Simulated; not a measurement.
# Calculations on Ni2H

## 1. Vibrations

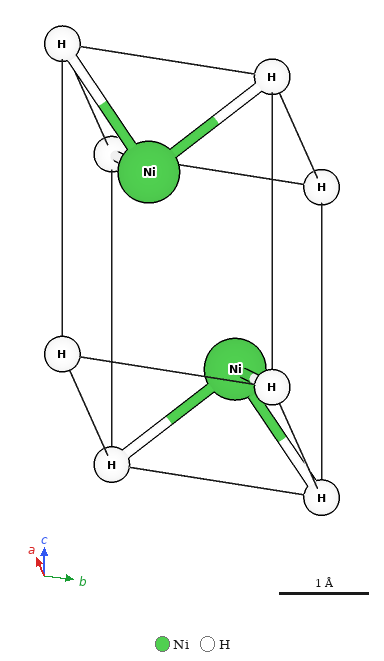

Phonons of solid Ni₂H, space group P-3m1 (No. 164), at the zone centre. A ball-and-stick model of the cell of the calculation, seen from a free direction.

Theory: DFT LDA, scalar-relativistic, plane waves, PAW. Set-up: plane-wave cutoff 420 eV; k-point mesh 18 × 18 × 10; occupations fermi dirac; smearing width 0.15 eV; no spin polarisation.

The frequencies depend somewhat on the k-mesh and the smearing.

### List the optical modes.

The calculation's cell holds 3 atoms, so there are 6 optical modes, in 4 levels. The optical modes span E_g + A₁g + E_u + A₂u. No level is unstable.

```tsv
level	symmetry	frequency (cm⁻¹)	activity
1	E_g	142	Raman-active
2	A₁g	306	Raman-active
3	E_u	785	infrared-active
4	A₂u	806	infrared-active
```

In this calculation the crystal has no gap, so free carriers would screen its infrared response.

The modes drawn as arrows (one member of each degenerate set):

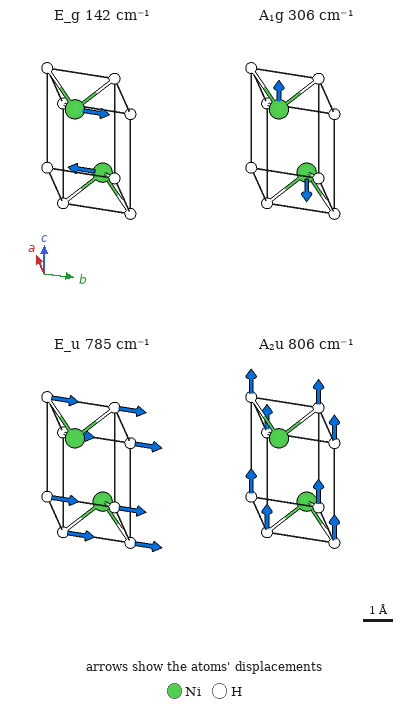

Limits of the set-up: an element that often carries a moment was run without spin polarisation.

## 2. Vibrations

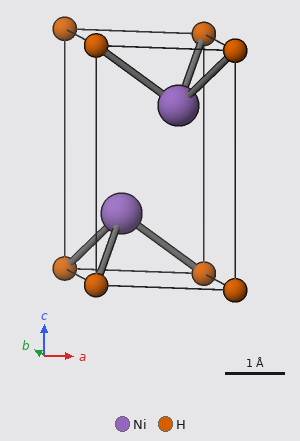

Lattice vibrations of solid Ni2H at 0.98 times its rest volume, space group P-3m1 (No. 164), at the zone centre. The picture is a ball-and-stick view of the cell of the calculation, seen slightly off an axis.

The calculation used an electronic-structure code, DFT LDA, scalar-relativistic, plane waves, PAW. Settings: plane-wave cutoff 420 eV; k-point mesh 18 × 18 × 10; occupations fermi dirac; smearing width 0.15 eV; no spin polarisation.

The frequencies depend somewhat on the k-mesh and the smearing.

List the optical modes.

Answer. The calculation's cell holds 3 atoms, so there are 6 optical modes, in 4 levels. The optical modes span E_g + A₁g + E_u + A₂u. No level is unstable.

| level | symmetry | frequency (cm⁻¹) | activity |
| --- | --- | --- | --- |
| 1 | E_g | 147 | Raman-active |
| 2 | A₁g | 320 | Raman-active |
| 3 | E_u | 820 | infrared-active |
| 4 | A₂u | 847 | infrared-active |

In this calculation the crystal has no gap, so free carriers would screen its infrared response.

The displacement patterns (one member of each degenerate set):

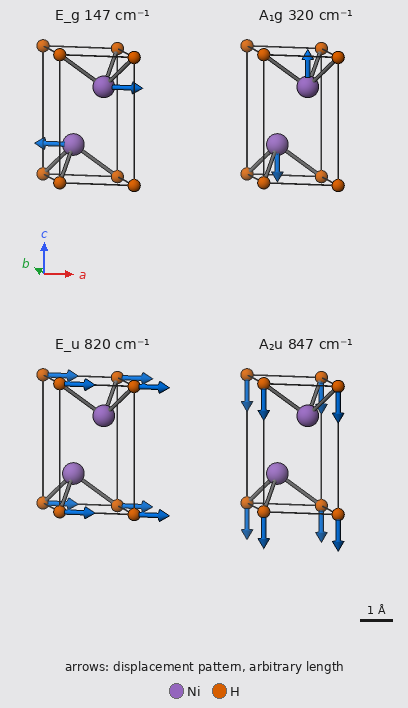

Limits of the set-up: an element that often carries a moment was run without spin polarisation.

## 3. Softest mode

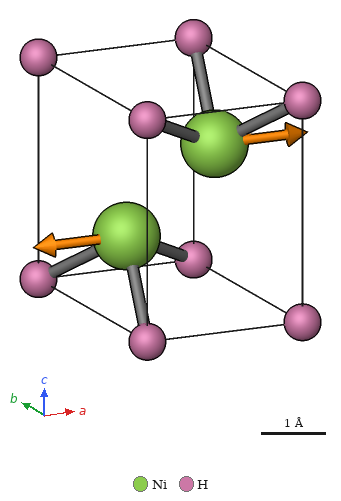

The lowest optical mode of a crystal of Ni₂H at 1.02 times its rest volume, space group P-3m1 (No. 164), at the zone centre. Displacements are drawn as orange arrows; their common scale and sign are arbitrary. Style: ball-and-stick. Shown: the cell of the calculation, from a free direction.

These are results of DFT LDA, scalar-relativistic, plane waves, PAW, not measurements. (plane-wave cutoff 420 eV; k-point mesh 18 × 18 × 10; occupations fermi dirac; smearing width 0.15 eV; no spin polarisation)

The frequencies depend somewhat on the k-mesh and the smearing.

**Is this crystal at a minimum with respect to the drawn distortion?**

Yes: this softest mode has a real frequency, and so have all others here. That speaks for this wave vector alone: the rest of the zone isn't judged here. This is the E_g mode (doubly degenerate; one member of the set is drawn) at 16.9 meV, the lowest optical level, Raman-active by symmetry. The H atoms stay at rest; atoms of one kind move against one another, with no net shift of their sublattice.

Limits of the set-up: an element that often carries a moment was run without spin polarisation.

Time and hardware: 3 timed runs behind this (LDA phonon) took 2.1 to 4 min of wall time each, on one thread of Arm Neoverse V2 or Intel Xeon 6975P-C (Granite Rapids). Launch command: `dft run input.yaml --threads 1 --pin off --max-ram 3072MiB --backend cpu --events-out ev --progress --plain --runs-dir out`. The hosts were shared, so the times are rough. The program was a development build.
